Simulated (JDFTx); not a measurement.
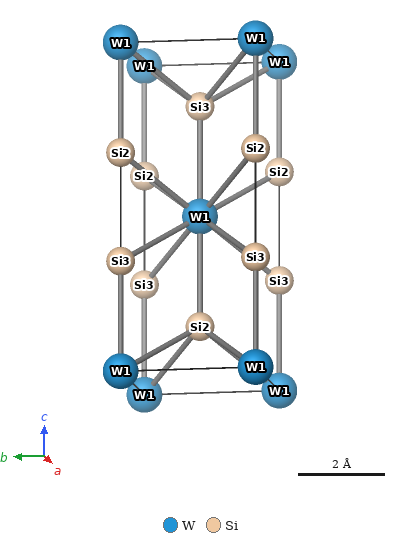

Figure 1. The structure as given in the input (ball-and-stick view of the cell 2 times as large as that of the calculation, set on its symmetry axes, seen at an oblique angle; atoms are numbered from 1 in the order of the input). An atom can appear more than once, as a periodic image.

**Electronic-structure run of WSi2**

WSi2 (I4/mmm, 3 atoms in the cell), computed with Kohn-Sham DFT of a periodic cell, PBE, DFT+U, PseudoDojo-SR-PBE-0.5-standard, no spin polarisation (JDFTx 1.7.0 (patched build)).

The structure derives from an entry of the Crystallography Open Database.

### Log
```
*************** JDFTx 1.7.0 (patched build) ***************

Input parsed successfully to the following command list (including defaults):
[... the input with its defaults ...]

---------- Initializing the Grid ----------
R =
[      -3.0366       3.0366       3.0366  ]
[       3.0366      -3.0366       3.0366  ]
[      7.39818      7.39818     -7.39818  ]
unit cell volume = 272.873
G =
[ -3.2612e-18    1.03458   0.424644  ]
[    1.03458 -3.2612e-18   0.424644  ]
[    1.03458    1.03458 1.42395e-17  ]
Minimum fftbox size, Smin = [  68  68  68  ]
Chosen fftbox size, S = [  70  70  70  ]

---------- Initializing tighter grid for wavefunction operations ----------
R =
[      -3.0366       3.0366       3.0366  ]
[       3.0366      -3.0366       3.0366  ]
[      7.39818      7.39818     -7.39818  ]
unit cell volume = 272.873
G =
[ -3.2612e-18    1.03458   0.424644  ]
[    1.03458 -3.2612e-18   0.424644  ]
[    1.03458    1.03458 1.42395e-17  ]
Minimum fftbox size, Smin = [  48  48  48  ]
Chosen fftbox size, S = [  48  48  48  ]

---------- Exchange Correlation functional ----------
Initalized PBE GGA exchange.
Initalized PBE GGA correlation.

---------- Setting up pseudopotentials ----------
Width of ionic core gaussian charges (only for fluid interactions / plotting) set to 0

Reading pseudopotential file 'pseudo/W.upf':
  'W' pseudopotential, 'PBE' functional
  Generated using ONCVPSP code by D. R. Hamann
  14 valence electrons, 4 orbitals, 8 projectors, 1001 radial grid points, with lMax = 3
    5S    l: 0   occupation:  2.0   eigenvalue: -2.905892
    5P    l: 1   occupation:  6.0   eigenvalue: -1.587650
    5D    l: 2   occupation:  4.0   eigenvalue: -0.164649
    6S    l: 0   occupation:  2.0   eigenvalue: -0.209951
  Core radius for overlap checks: 2.00 bohrs.

Reading pseudopotential file 'pseudo/Si.upf':
  'Si' pseudopotential, 'PBE' functional
  Generated using ONCVPSP code by D. R. Hamann
  4 valence electrons, 2 orbitals, 6 projectors, 1001 radial grid points, with lMax = 2
    3S    l: 0   occupation:  2.0   eigenvalue: -0.397365
    3P    l: 1   occupation:  2.0   eigenvalue: -0.149981
  Core radius for overlap checks: 1.86 bohrs.

Initialized 2 species with 3 total atoms.

Folded 50 k-points by 1x1x1 to 50 k-points.

---------- Setting up k-points, bands, fillings ----------
No reducable k-points.
Computing the number of bands and number of electrons
Calculating initial fillings.
nElectrons:  22.000000   nBands: 17   nStates: 50

----- Setting up reduced wavefunction bases (one per k-point) -----
average nbasis = 2934.900 , ideal nbasis = 2933.304

---------- Setting up ewald sum ----------
Optimum gaussian width for ewald sums = 2.202084 bohr.
Real space sum over 1573 unit cells with max indices [  5  5  6  ]
Reciprocal space sum over 3375 terms with max indices [  7  7  7  ]

---------- Allocating electronic variables ----------
Reading n from file 'run.n' ... done
Reading rhoAtom from file 'run.rhoAtom' ... done
Initializing wave functions:  linear combination of atomic orbitals

----------- Band structure minimization -------------
Minimization will be done independently for each quantum number.

---- Minimization of quantum number:     0  [ +0.0000000 +0.0000000 +0.0000000 ]  0.040000000 ----
BandDavidson: Iter:   0  Eband: +0.140776721148830
BandDavidson: Iter:   1  Eband: +0.130050222999046  dEband: -1.072650e-02
BandDavidson: Iter:   2  Eband: +0.128532996867175  dEband: -1.517226e-03
BandDavidson: Iter:   3  Eband: +0.126558458571097  dEband: -1.974538e-03
[... 787 lines of inner loops ...]
BandDavidson: Iter:  11  Eband: +0.115305005515165  dEband: -1.108476e-06
BandDavidson: Iter:  12  Eband: +0.115304497616945  dEband: -5.078982e-07
BandDavidson: Converged (dEband<1.000000e-06)
	FillingsUpdate:  mu: +0.596647775  nElectrons: 22.000000
WARNING: these k-points are no uniform mesh, so that mu and the fillings of partly filled bands are only those of these points: take mu from the calculation that made the density or potential.

Dumping 'bands.eigStats' ...
	eMin: -2.077444 at state 22 ( [ +0.500000 +0.500000 +0.500000 ] spin 0 )
	HOMO: +0.595211 at state 17 ( [ -0.048686 +0.048686 +0.048686 ] spin 0 )
	mu  : +0.596648
	LUMO: +0.597574 at state 43 ( [ +0.500000 +0.500000 -0.361412 ] spin 0 )
	eMax: +0.903676 at state 30 ( [ +0.083333 +0.416667 +0.083333 ] spin 0 )
	HOMO-LUMO gap: +0.002364
	Optical gap  : +0.025473 at state 43 ( [ +0.500000 +0.500000 -0.361412 ] spin 0 )
Done!
```

The run was set up as follows.

### The input
```
lattice \
   -3.0366009097     3.0366009097     3.0366009097 \
    3.0366009097    -3.0366009097     3.0366009097 \
    7.3981832916     7.3981832916    -7.3981832916
coords-type Lattice
ion W      0.0000000000     0.0000000000     0.0000000000 1
ion Si     0.6653000000     0.6653000000     0.0000000000 1
ion Si     0.3347000000     0.3347000000     0.0000000000 1

ion-species pseudo/W.upf
ion-species pseudo/Si.upf
elec-cutoff 37 296
elec-ex-corr gga-PBE
elec-smearing Fermi 0.0018374661
elec-n-bands 17
add-U W d 0.146997
electronic-minimize nIterations 30 energyDiffThreshold 1e-06
davidson-band-ratio 1.3
forces-output-coords Cartesian
include path.kpoints
symmetries none
fix-electron-density run.$VAR

dump-name bands.$VAR
dump End Ecomponents EigStats BandEigs Kpoints Forces
```

### File path.kpoints
```
kpoint +0.0000000000 +0.0000000000 +0.0000000000 0.020000000000
kpoint +0.0000000000 +0.0000000000 +0.0714285714 0.020000000000
kpoint +0.0000000000 +0.0000000000 +0.1428571429 0.020000000000
kpoint +0.0000000000 +0.0000000000 +0.2142857143 0.020000000000
kpoint +0.0000000000 +0.0000000000 +0.2857142857 0.020000000000
kpoint +0.0000000000 +0.0000000000 +0.3571428571 0.020000000000
kpoint +0.0000000000 +0.0000000000 +0.4285714286 0.020000000000
kpoint +0.0000000000 +0.0000000000 +0.5000000000 0.020000000000
kpoint -0.0842355210 +0.0842355210 +0.5000000000 0.020000000000
kpoint -0.1362060809 +0.1362060809 +0.4480294401 0.020000000000
kpoint -0.1881766407 +0.1881766407 +0.3960588802 0.020000000000
kpoint -0.2401472006 +0.2401472006 +0.3440883204 0.020000000000
kpoint -0.2921177605 +0.2921177605 +0.2921177605 0.020000000000
kpoint -0.2434314671 +0.2434314671 +0.2434314671 0.020000000000
kpoint -0.1947451737 +0.1947451737 +0.1947451737 0.020000000000
kpoint -0.1460588802 +0.1460588802 +0.1460588802 0.020000000000
kpoint -0.0973725868 +0.0973725868 +0.0973725868 0.020000000000
kpoint -0.0486862934 +0.0486862934 +0.0486862934 0.020000000000
kpoint +0.0000000000 +0.0000000000 +0.0000000000 0.020000000000
kpoint +0.1250000000 +0.1250000000 -0.1250000000 0.020000000000
kpoint +0.2500000000 +0.2500000000 -0.2500000000 0.020000000000
kpoint +0.3750000000 +0.3750000000 -0.3750000000 0.020000000000
kpoint +0.5000000000 +0.5000000000 -0.5000000000 0.020000000000
kpoint +0.4480294401 +0.5519705599 -0.4480294401 0.020000000000
kpoint +0.3960588802 +0.6039411198 -0.3960588802 0.020000000000
kpoint +0.3440883204 +0.6559116796 -0.3440883204 0.020000000000
kpoint +0.2921177605 +0.7078822395 -0.2921177605 0.020000000000
kpoint +0.1460588802 +0.6039411198 -0.1460588802 0.020000000000
kpoint +0.0000000000 +0.5000000000 +0.0000000000 0.020000000000
kpoint +0.0416666667 +0.4583333333 +0.0416666667 0.020000000000
kpoint +0.0833333333 +0.4166666667 +0.0833333333 0.020000000000
kpoint +0.1250000000 +0.3750000000 +0.1250000000 0.020000000000
kpoint +0.1666666667 +0.3333333333 +0.1666666667 0.020000000000
kpoint +0.2083333333 +0.2916666667 +0.2083333333 0.020000000000
kpoint +0.2500000000 +0.2500000000 +0.2500000000 0.020000000000
kpoint +0.3333333333 +0.3333333333 +0.1385881597 0.020000000000
kpoint +0.4166666667 +0.4166666667 +0.0271763193 0.020000000000
kpoint +0.5000000000 +0.5000000000 -0.0842355210 0.020000000000
kpoint +0.5000000000 +0.5000000000 -0.1304315742 0.020000000000
kpoint +0.5000000000 +0.5000000000 -0.1766276274 0.020000000000
kpoint +0.5000000000 +0.5000000000 -0.2228236807 0.020000000000
kpoint +0.5000000000 +0.5000000000 -0.2690197339 0.020000000000
kpoint +0.5000000000 +0.5000000000 -0.3152157871 0.020000000000
kpoint +0.5000000000 +0.5000000000 -0.3614118403 0.020000000000
kpoint +0.5000000000 +0.5000000000 -0.4076078936 0.020000000000
kpoint +0.5000000000 +0.5000000000 -0.4538039468 0.020000000000
kpoint +0.5000000000 +0.5000000000 -0.5000000000 0.020000000000
kpoint +0.0000000000 +0.0000000000 +0.5000000000 0.020000000000
kpoint +0.1250000000 +0.1250000000 +0.3750000000 0.020000000000
kpoint +0.2500000000 +0.2500000000 +0.2500000000 0.020000000000
```

Launch command:
```bash
jdftx -c 1 -i bands.in -o bands.out
```

### Key numbers

| quantity | value |
| --- | --- |
| outcome | converged |
| space group (tolerance 0.01 Å) | I4/mmm (139) |
| electrons treated | 22 |
| gap on the band path | 0.00 eV |
| hardware | 1 thread of Intel Xeon (Sapphire Rapids), 32 GiB of memory available, shared host |
| wall time | 40 s |
| peak memory | 0.13 GiB |

Points of doubt noted for this run: coarse mesh. Spin–orbit coupling is left out, which matters for W.
